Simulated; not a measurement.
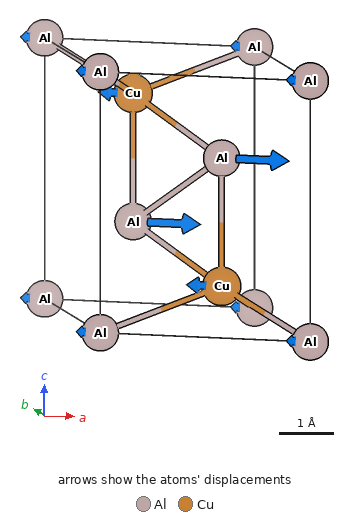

Lattice vibrations of a crystal of Al3Cu2, at the zone centre. The optical levels lie at 126 (×2), 157, 189, 205 (×2), 277 (×2), 327 (×2), 329, 362 cm⁻¹. One mode is drawn. The blue arrows give the relative displacements of the atoms. The picture is a ball-and-stick view of the cell of the calculation, seen slightly off an axis.

Theory: DFT LDA, scalar-relativistic, plane waves, PAW. (plane-wave cutoff 420 eV; k-point mesh 12 × 12 × 8; occupations fermi dirac; smearing width 0.15 eV; no spin polarisation)

The frequencies depend somewhat on the k-mesh and the smearing.

> Which of these frequencies is the drawn mode's?

The level at 205 cm⁻¹. This is the E_u mode (doubly degenerate; one member of the set is drawn), optical level 4 of 8, counted from below, infrared-active by symmetry. The Al (2d) sublattice moves against the Cu and Al (1a) sublattices, along a; the kinetic energy is shared as Al 74 %, Cu 26 %. In this calculation the crystal has no gap, so free carriers would screen its infrared response.

Cost: a run of the LDA phonon calculation behind this took 5 min on 2 threads of Arm Neoverse V1, with a peak memory of 2.2 GiB. Launch command: `dft run input.yaml --threads 2 --pin off --max-ram 7168MiB --backend cpu --events-out ev --progress --plain --runs-dir out`. The host was shared, and the program was a development build.
